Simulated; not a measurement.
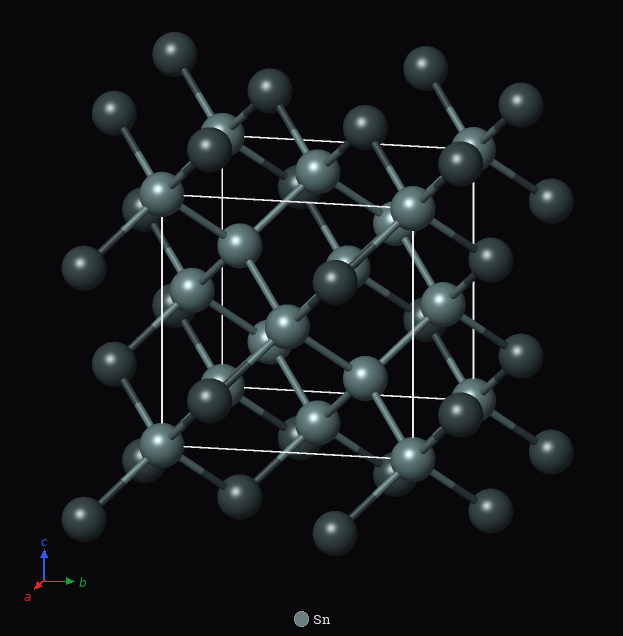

The image is a ball-and-stick drawing of a crystal, viewed slightly off an axis. The edges of the conventional unit cell are marked. Bonded atoms from the next cells complete the picture, in fainter colours.

Sn, diamond, space group Fd-3m (No. 227), a = 6.655 Å, b = 6.655 Å, c = 6.655 Å, α = 90.00°, β = 90.00°, γ = 90.00°. Its origin is a structure as deposited in the Crystallography Open Database. Earlier steps of the study, as a rule a relaxation of our own, may have changed the cell and positions, so they can lie some per cent off the listed ones. It was run through an electronic-structure code as a DFT input.

This one geometry was computed with an electronic-structure code (DFT, plane waves, PAW) at four levels of theory: PBE with spin-orbit coupling, PBEsol, r2SCAN and PBE.

Which level gives the highest pressure at this volume, and what does that say about its equilibrium volume?

Answer. Highest: PBE with spin-orbit coupling (0.0 GPa) and PBE (0.0 GPa), which points to the largest equilibrium volume. Lowest, with the smallest volume: PBEsol (-1.9 GPa) and r2SCAN (-1.6 GPa). Levels within 0.5 GPa of each other can't be told apart.

How does the band gap change with the level of theory?

Answer. All levels give a metal.

Collect the results in a table.

Answer.
| level | cutoff (eV) | k-mesh of the run's cell | gap (eV) | pressure (GPa) |
| --- | --- | --- | --- | --- |
| PBE with spin-orbit coupling | 420 | 12×12×12 | metal | 0.0 |
| PBEsol | 420 | 12×12×12 | metal | -1.9 |
| r2SCAN | 500 | 12×12×12 | metal | -1.6 |
| PBE | 420 | 12×12×12 | metal | 0.0 |

Gaps are taken on the k-mesh, the band path or extra points of each run.

Wall times with 2 atoms in the input: PBE single point, 34 s; PBEsol single point, 40 s; PBE single point with spin-orbit coupling, 55 s; r2SCAN single point, 60 s. They ran on one thread of Arm Neoverse V1 or Intel Xeon Platinum 8259CL (Skylake/Cascade Lake). Launch command: `dft run input.yaml --threads 1 --pin off --max-ram 2560MiB --backend cpu --events-out ev --progress --plain --runs-dir out`. This isn't a like-for-like benchmark. The hosts were shared, so the times are rough. The program was a development build.
